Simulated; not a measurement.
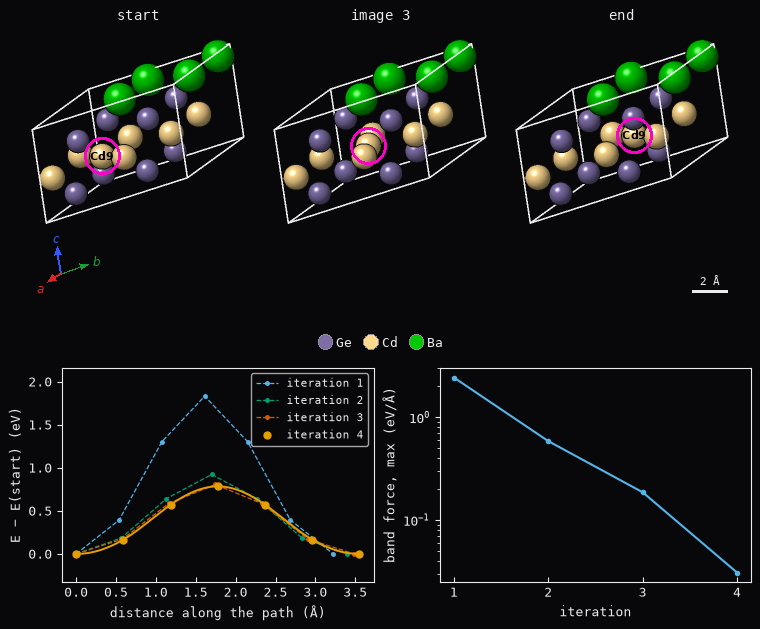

NEB run on a defect cell of composition Ba$_{4}$Cd$_{7}$Ge$_{8}$ with a Cd vacancy (19 atoms in the cell). Images are numbered from 0 (start) to 6 (end). The plot follows the band through its iterations. A spheres-only model of the simulation cell (origin moved), seen slightly off an axis. The moving atom is ringed, with any periodic copies.

All numbers below come from an electronic-structure code, DFT, PAW plane waves, PBE.

The input:
```yaml
crystal:
  lattice:
    - [0.0, 9.504858, 4.1e-07]
    - [9.504858, 0.0, 4.1e-07]
    - [2.37621475, 2.37621475, -5.8110078]
  atoms:
    - { symbol: Ge, position: [0.192067, 0.19196822, 0.22963849] }
    - { symbol: Ge, position: [0.30615517, 0.3035629, 0.77762705] }
    - { symbol: Cd, position: [0.3735633, 0.12474228, 0.50453613] }
    - { symbol: Cd, position: [0.12431777, 0.37448486, 0.50081515] }
    - { symbol: Ba, position: [-0.00036657, -0.00137494, 0.00362375] }
    - { symbol: Ge, position: [0.19332037, 0.69526448, 0.22903366] }
    - { symbol: Ge, position: [0.30713328, 0.80410917, 0.7791768] }
    - { symbol: Cd, position: [0.37738199, 0.62639888, 0.49120387] }
    - { symbol: Cd, position: [0.12514213, 0.87428251, 0.50319047] }
    - { symbol: Ba, position: [0.0011185, 0.50070525, -0.00031144] }
    - { symbol: Ge, position: [0.69415773, 0.19260545, 0.22778615] }
    - { symbol: Ge, position: [0.80785142, 0.30479851, 0.776486] }
    - { symbol: Cd, position: [0.62724596, 0.37079409, 0.5012146] }
    - { symbol: Ba, position: [0.49986283, 0.00082025, 0.00065233] }
    - { symbol: Ge, position: [0.69559304, 0.69719687, 0.22057641] }
    - { symbol: Ge, position: [0.8070989, 0.80838925, 0.77467503] }
    - { symbol: Cd, position: [0.87535626, 0.62194401, 0.49855754] }
    - { symbol: Cd, position: [0.62247066, 0.88037271, 0.49034849] }
    - { symbol: Ba, position: [0.4996714, 0.49703463, 0.00156575] }
kpoints:
  mp_grid: { grid: [2, 2, 3] }
magnetization:
  spin_polarized: false
scf:
  occupations: { method: cold, width: 0.15 }
hamiltonian:
  pseudopotentials: { kind: paw }
  xc: pbe
basis:
  ecutwfc: 420
neb:
  images: 5
  relax_end_points: true
  climbing: true
  f_tol: 0.1
  max_iterations: 40
  order_check: false
  final_atoms:
    - { symbol: Ge, position: [0.192067, 0.19196822, 0.22963849] }
    - { symbol: Ge, position: [0.30615517, 0.3035629, 0.77762705] }
    - { symbol: Cd, position: [0.3735633, 0.12474228, 0.50453613] }
    - { symbol: Cd, position: [0.12431777, 0.37448486, 0.50081515] }
    - { symbol: Ba, position: [-0.00036657, -0.00137494, 0.00362375] }
    - { symbol: Ge, position: [0.19332037, 0.69526448, 0.22903366] }
    - { symbol: Ge, position: [0.30713328, 0.80410917, 0.7791768] }
    - { symbol: Cd, position: [0.37738199, 0.62639888, 0.49120387] }
    - { symbol: Cd, position: [-0.12099273, 1.12970976, 0.49668278] }
    - { symbol: Ba, position: [0.0011185, 0.50070525, -0.00031144] }
    - { symbol: Ge, position: [0.69415773, 0.19260545, 0.22778615] }
    - { symbol: Ge, position: [0.80785142, 0.30479851, 0.776486] }
    - { symbol: Cd, position: [0.62724596, 0.37079409, 0.5012146] }
    - { symbol: Ba, position: [0.49986283, 0.00082025, 0.00065233] }
    - { symbol: Ge, position: [0.69559304, 0.69719687, 0.22057641] }
    - { symbol: Ge, position: [0.8070989, 0.80838925, 0.77467503] }
    - { symbol: Cd, position: [0.87535626, 0.62194401, 0.49855754] }
    - { symbol: Cd, position: [0.62247066, 0.88037271, 0.49034849] }
    - { symbol: Ba, position: [0.4996714, 0.49703463, 0.00156575] }
```

Command:
```bash
dft run input.yaml --threads 4 --pin off --max-ram 8192MiB --backend cpu --events-out ev --progress --plain --runs-dir out
```

**Judge this run.**

The run is converged, with reservations. The band converged in 4 iterations. The largest component of the band force went from 2.4 to 0.031 eV/Å. The climbing image converged on the top of the path. Its curvatures weren't checked. The force threshold of 0.1 eV/Å is loose, so the barrier is approximate. The first iteration put the highest image at 1.83 eV. The two ends have the same energy, and the highest point, image 3, lies 0.78 eV above the start.

Limits of the set-up: the periodic images lie only 6.7 Å apart, so the values are limited by the cell's size.

Time and hardware: the run behind this (19 atoms in its input) needed 5.5 min of wall time on 4 threads of Intel Xeon 6975P-C (Granite Rapids), with a peak memory of 4.6 GiB. The host was shared, so the time is rough. The program was a development build.
